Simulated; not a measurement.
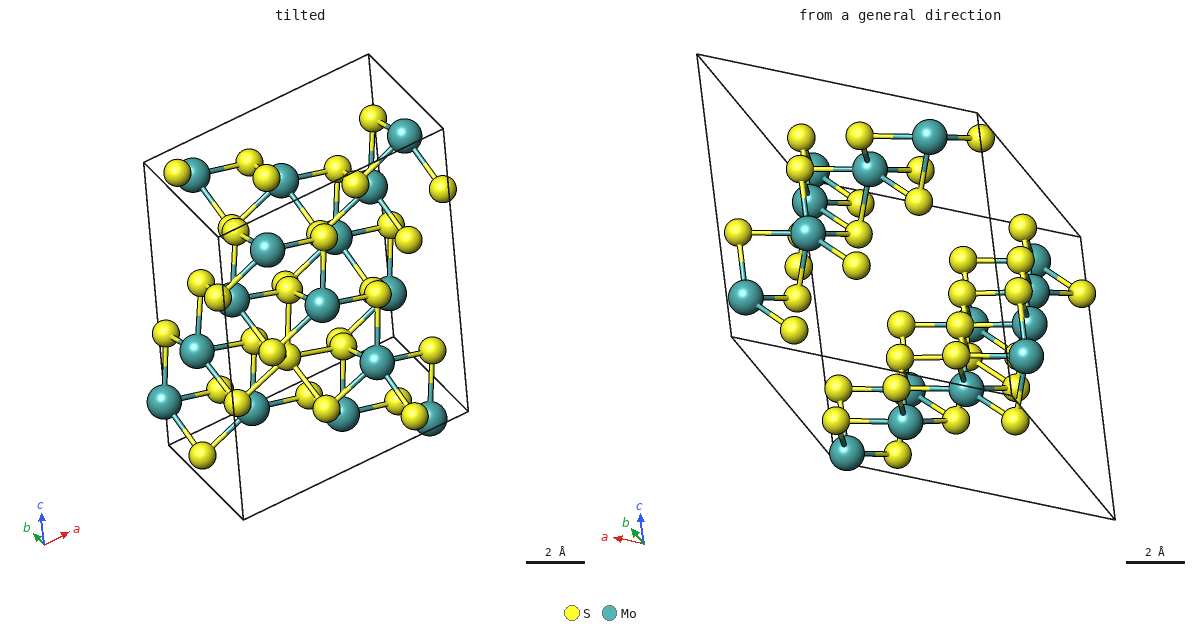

View slightly off an axis and from a general direction, drawn as a ball-and-stick model. Atoms at the boundary of the supercell (the box) are drawn once for each face, edge or corner they touch. The host is MoS2, in a cell of 39 sites, and the cell is neutral.

How does this supercell depart from the perfect host?

Sulfur on a molybdenum site (an antisite). It is bonded to six S in a trigonal prismatic arrangement at about 2.4 Å. Some metal-metal contacts may not be counted.

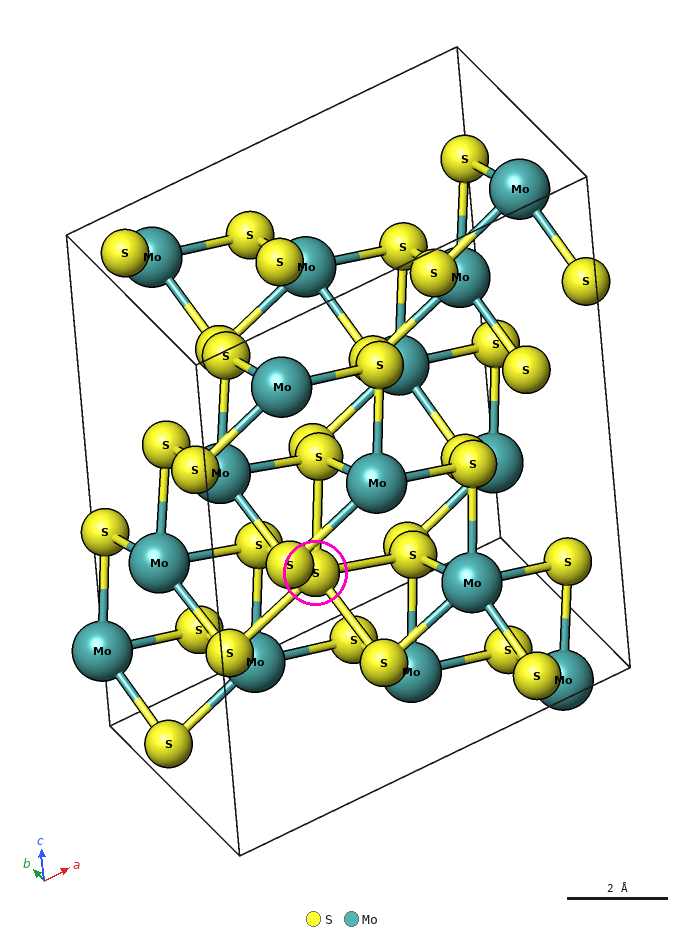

The same cell with a ring at the defect's site.

The atoms were relaxed in the host's cell with DFT PBE, scalar-relativistic, plane waves, PAW.

Time and hardware: the PBE relaxation behind this needed 2.9 min of wall time on 4 threads of Intel Xeon at 2.5 GHz (Skylake/Cascade Lake). Shared machine; development build.
